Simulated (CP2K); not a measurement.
**Fe: 5 runs along one coordinate**

System: Fe (Fmmm, 1 atom in the cell).
Method: Kohn-Sham DFT of a periodic cell, PBEsol, GTH-PBE with UZH-TZVP basis, spin-polarised (CP2K 2026.2).

The 5 runs differ only in the geometry, by an even scaling of the cell at fixed fractional positions. The structure derives from a Materials Project entry.

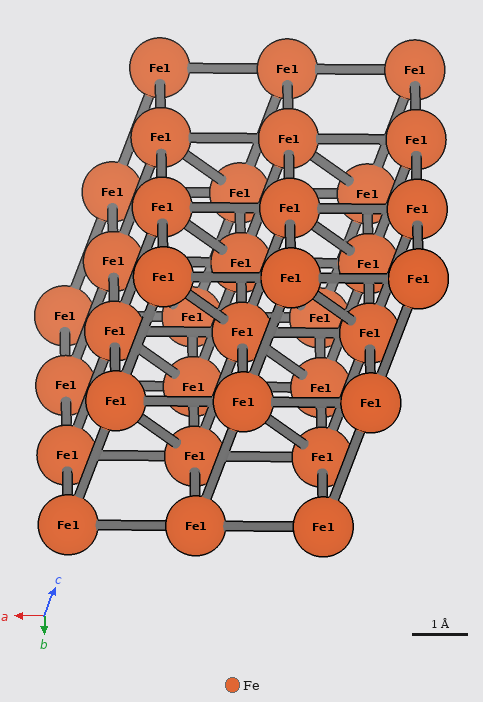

Figure 1. The structure of run 3 (ball-and-stick view of the reduced cell, repeated 2 × 3 × 2, seen at an oblique angle; atoms are numbered from 1 in the order of the input). An atom can appear more than once, as a periodic image.

### Input of run 3
```
&GLOBAL
  PROJECT fe_eos
  RUN_TYPE ENERGY_FORCE
  PRINT_LEVEL LOW
&END GLOBAL
&FORCE_EVAL
  METHOD QS
  STRESS_TENSOR ANALYTICAL
  &DFT
    BASIS_SET_FILE_NAME BASIS_MOLOPT_UZH
    POTENTIAL_FILE_NAME POTENTIAL_UZH
    UKS T
    MULTIPLICITY 5
    WFN_RESTART_FILE_NAME previous-RESTART.kp
    &MGRID
      CUTOFF 500
      REL_CUTOFF 60
      NGRIDS 5
    &END MGRID
    &QS
      METHOD GPW
      EPS_DEFAULT 1.0E-10
    &END QS
    &KPOINTS
      SCHEME MONKHORST-PACK 13 13 13
      GAMMA_CENTERED T
      SYMMETRY T
      SYMMETRY_BACKEND SPGLIB
    &END KPOINTS
    &SCF
      SCF_GUESS RESTART
      EPS_SCF 1.0E-6
      MAX_SCF 150
      ADDED_MOS 11 15
      CHOLESKY OFF
      EPS_EIGVAL 1.0E-7
      &DIAGONALIZATION ON
        ALGORITHM STANDARD
      &END DIAGONALIZATION
      &MIXING ON
        METHOD PULAY_MIXING
        ALPHA 0.4
        BETA 1.5
        NBUFFER 6
      &END MIXING
      &SMEAR ON
        METHOD FERMI_DIRAC
        ELECTRONIC_TEMPERATURE [K] 580.226
      &END SMEAR
    &END SCF
    &XC
      &XC_FUNCTIONAL
        &PBE
          PARAMETRIZATION PBESOL
        &END PBE
      &END XC_FUNCTIONAL
    &END XC
    &PRINT
      &KPOINTS ON
      &END KPOINTS
      &MULLIKEN ON
      &END MULLIKEN
      &MO ON
        ENERGIES T
        OCCUPATION_NUMBERS T
        &EACH
          QS_SCF 0
        &END EACH
        ADD_LAST NUMERIC
      &END MO
    &END PRINT
  &END DFT
  &SUBSYS
    &CELL
      A 2.7440643561 0.0000000000 0.0000000000
      B 1.3884428796 2.0242248492 0.0000000000
      C 1.3556214765 0.1645470696 2.0175258367
      PERIODIC XYZ
    &END CELL
    &COORD
      Fe  0.0000000000 0.0000000000 0.0000000000
    &END COORD
    &KIND Fe
      BASIS_SET TZVP-MOLOPT-PBE-GTH-q16
      POTENTIAL GTH-PBE-q16
      MAGNETIZATION 3.0
    &END KIND
    &PRINT
      &ATOMIC_COORDINATES ON
      &END ATOMIC_COORDINATES
      &CELL ON
      &END CELL
    &END PRINT
  &END SUBSYS
  &PRINT
    &FORCES ON
    &END FORCES
    &STRESS_TENSOR ON
    &END STRESS_TENSOR
  &END PRINT
&END FORCE_EVAL
```

Command:
```bash
OMP_NUM_THREADS=1 cp2k.psmp -i fe_eos.inp -o fe_eos.out
```

Run 4 differs from it as follows:
```diff
-      A 2.7440643561 0.0000000000 0.0000000000
-      B 1.3884428796 2.0242248492 0.0000000000
-      C 1.3556214765 0.1645470696 2.0175258367
+      A 2.7809018304 0.0000000000 0.0000000000
+      B 1.4070819209 2.0513988951 0.0000000000
+      C 1.3738199095 0.1667560187 2.0446099523
```

### Results, with one run withheld

```tsv
run	volume per atom (Å³)	free energy per atom, from the lowest run given (meV)	pressure (GPa)
1	10.749	3.91	5.01
2	10.978	0.00	0.59
3	11.207	1.89	−3.15
4	11.664	?	?
5	11.893	34.86	−10.66
```

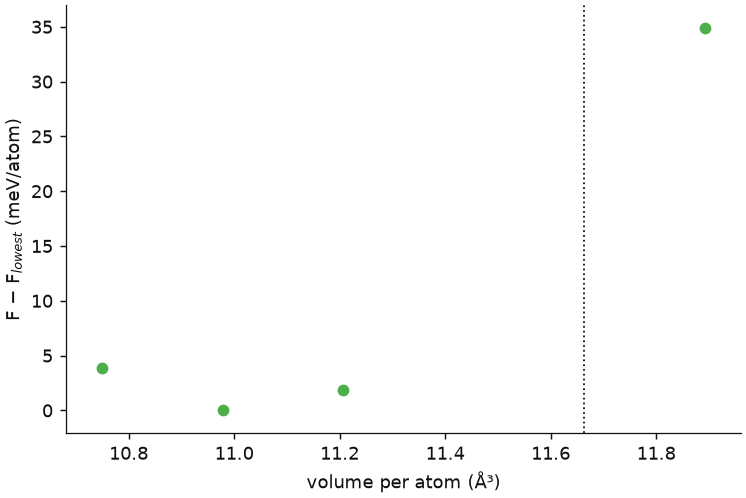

Figure 2. Free energy per atom of the runs given; the dotted line marks run 4.

Estimate the energy of run 4 from the others.

A quadratic polynomial in V^(−2/3) (the Birch–Murnaghan form), fitted to the 4 runs given, misses them by at most 0.09 meV per atom. With x = V^(−2/3) − 0.19984 Å⁻², it reads F = 1.5855 − 1473.5 x + 3.4546e+05 x² (meV per atom). At run 4 it gives 19.66 meV per atom, and the run itself gives 20.38. The slope of the fit gives a pressure −dF/dV of −9.28 GPa there, and the run prints −9.38 GPa. The two needn't agree exactly: the fit is approximate, and the printed stress carries an error of its own. The fit has its minimum at 11.017 Å³ per atom, where V d²F/dV² gives 182 GPa. Cell shape and fractional positions are held, so this is the stiffness under even scaling; the relaxed bulk modulus wasn't computed. The fit misses that run by 0.72 meV per atom.

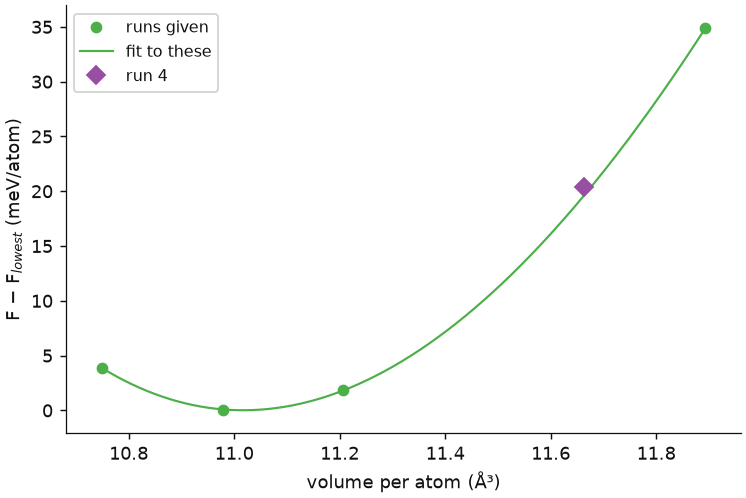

Figure 3. The fit and the withheld run.

### Some lines of the output (run 4)
```
[...]
 CELL| Volume [angstrom^3]:                                            11.663966
 CELL_REF| Volume [angstrom^3]:                                        11.663966
                        Smear method:                                FERMI_DIRAC
  Step     Update method      Time    Convergence         Total energy    Change
  Fermi energy:                                                 0.47930658883688
  Total energy:                                              -123.42810947704496
  Total energy (extrapolated to T->0):                       -123.42793051440718
 MO| E(Fermi):            0.479307 a.u.         13.042596 eV
```

Timing: 5 timed runs behind this (PBEsol single point) took 3.5 to 12 min of wall time each (median 4.6 min), on one thread of Arm Neoverse V2. The hosts were shared with other jobs, which can slow a run.
